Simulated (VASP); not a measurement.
System: fluorite-type CdF₂, space group Fm-3m, 3 atoms in the primitive cell.

```xyz
3
Lattice="0.0000 2.6970 2.6970 2.6970 0.0000 2.6970 2.6970 2.6970 0.0000" Properties=species:S:1:pos:R:3 pbc="T T T"
Cd    0.0000    0.0000    0.0000
F     1.3485    1.3485    1.3485
F     4.0455    4.0455    4.0455
```

VASP 6.6.1; r2SCAN, VASP PAW PBE potentials, release 64 (Cd, F), no spin polarisation, no spin-orbit coupling, 10×10×10 k mesh, 520 eV cutoff.

Predict the main features of the density of states.

There is a gap; over the k points computed it is 3.74 eV (indirect; the smallest direct gap on the k mesh is 4.25 eV). Within the window shown, the tallest peak of the filled states lies 4.5 eV under the valence-band top, at about 8.6 states per eV and cell.

The PAW data sets were made with another functional. LDA, GGA and most meta-GGA functionals understate gaps. The cell was derived from a database entry in an earlier step, so it needn't be the measured one.

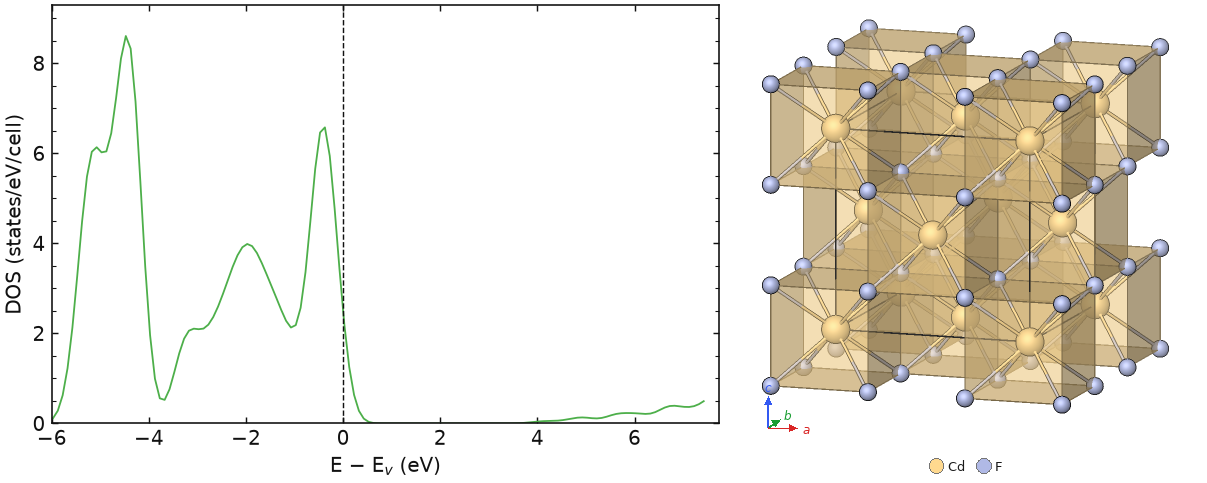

Density of states, beside the structure. Energies are counted from the top of the valence band. The DOS curve is built from the levels of the k mesh with Gaussians 0.55 eV wide, which also blur the band edges; ripples of that width can come from the mesh.

Timing: the r2SCAN band structure behind this (3 atoms in its input) took 87 s (wall time) on 2 MPI ranks of Intel Xeon 6975P-C (Granite Rapids). Launch command: `mpirun -np 2 vasp_std > vasp.out`. The host was shared with other jobs.
